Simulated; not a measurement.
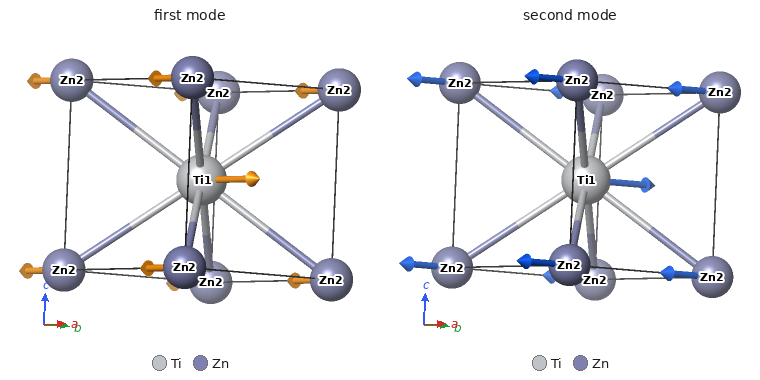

The system is TiZn (Pm-3m, No. 221; 2 atoms in the cell); the picture shows the reference structure; its two panels give the patterns of the first and the second mode as arrows. The energy is mapped over two normal modes frozen in (zone-centre modes of the 2-atom cell of this scan). The first coordinate is: amplitude of mode 4 (234 cm⁻¹), largest displacement; the second: amplitude of mode 5 (234 cm⁻¹), largest displacement. Nothing is relaxed (the cell and all other modes fixed). The grid has 9 × 9 points; 15 points were computed and 66 follow by symmetry. Points are written as (first, second). All energies are given in meV per cell relative to the lowest grid point. Theory: DFT r2SCAN, scalar-relativistic, plane waves, PAW. Settings: cutoff 520 eV, k-mesh 14×14×14, gaussian smearing 0.15 eV, no spin polarisation.

Its coordinates:

```xyz
2
Lattice="3.1214 0.0000 0.0000 0.0000 3.1214 0.0000 0.0000 0.0000 3.1214" Properties=species:S:1:pos:R:3 pbc="T T T"
Ti    1.5607    1.5607    1.5607
Zn    0.0000    0.0000    0.0000
```

The input of one point:

```yaml
crystal:
  lattice:
    - [3.1214322855, 0.0, 0.0]
    - [0.0, 3.1214322855, 0.0]
    - [0.0, 0.0, 3.1214322855]
  atoms:
    - { symbol: Ti, position: [0.5, 0.5, 0.5] }
    - { symbol: Zn, position: [0.0, 0.0, 0.0] }
basis:
  ecutwfc: 520.0
kpoints:
  mp_grid: { grid: [14, 14, 14] }
hamiltonian:
  xc: r2scan
scf:
  occupations: { method: gaussian, width: 0.15 }
output:
  forces: true
  stress: true
  eigenvalues: true
  write_density: true
  write_potential: true
  elf: true
  volumetric_format: npy
```

Range: amplitude of mode 4 (234 cm⁻¹), largest displacement from −0.134 to 0.134 Å; amplitude of mode 5 (234 cm⁻¹), largest displacement from −0.134 to 0.134 Å.

### What will the energy surface look like?

The lowest grid point is at (0.000 Å, 0.000 Å). It is the only kind of minimum in the scanned range. The highest grid point, (−0.134 Å, −0.134 Å), lies 319 meV above the lowest.

| second ↓, first → | −0.134 | −0.101 | −0.067 | −0.034 | 0.000 | 0.034 | 0.067 | 0.101 | 0.134 |
| --- | --- | --- | --- | --- | --- | --- | --- | --- | --- |
| 0.134 | 319 | 245 | 193 | 162 | 152 | 162 | 193 | 245 | 319 |
| 0.101 | 245 | 175 | 125 | 95 | 85 | 95 | 125 | 175 | 245 |
| 0.067 | 193 | 125 | 76 | 47 | 38 | 47 | 76 | 125 | 193 |
| 0.034 | 162 | 95 | 47 | 19 | 9 | 19 | 47 | 95 | 162 |
| 0.000 | 152 | 85 | 38 | 9 | 0 | 9 | 38 | 85 | 152 |
| −0.034 | 162 | 95 | 47 | 19 | 9 | 19 | 47 | 95 | 162 |
| −0.067 | 193 | 125 | 76 | 47 | 38 | 47 | 76 | 125 | 193 |
| −0.101 | 245 | 175 | 125 | 95 | 85 | 95 | 125 | 175 | 245 |
| −0.134 | 319 | 245 | 193 | 162 | 152 | 162 | 193 | 245 | 319 |

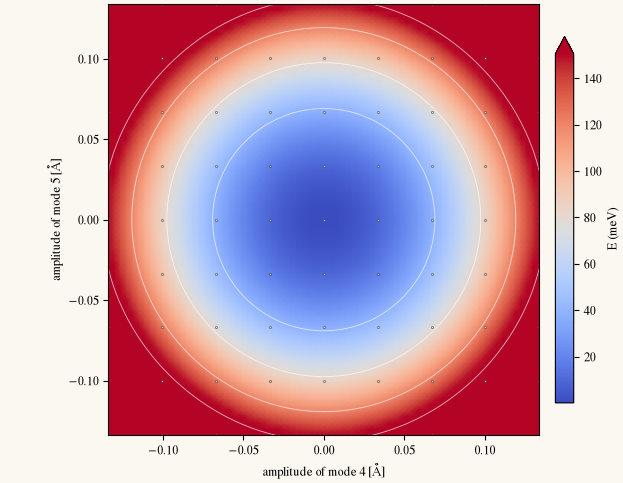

In the figure: a smooth colour map with a few white contour lines, dots at the grid points, one colour for all values above the top of the scale. Between grid points the surface is interpolated.

Each point was launched as `dft run input.yaml --threads 1 --pin off --max-ram 2048MiB --backend cpu --events-out ev --progress --plain --runs-dir out`. Time for the 15 points that were run: 15 min on 1 thread of AMD EPYC 7R43 64-Core Processor (Zen 3), with other jobs on the host.
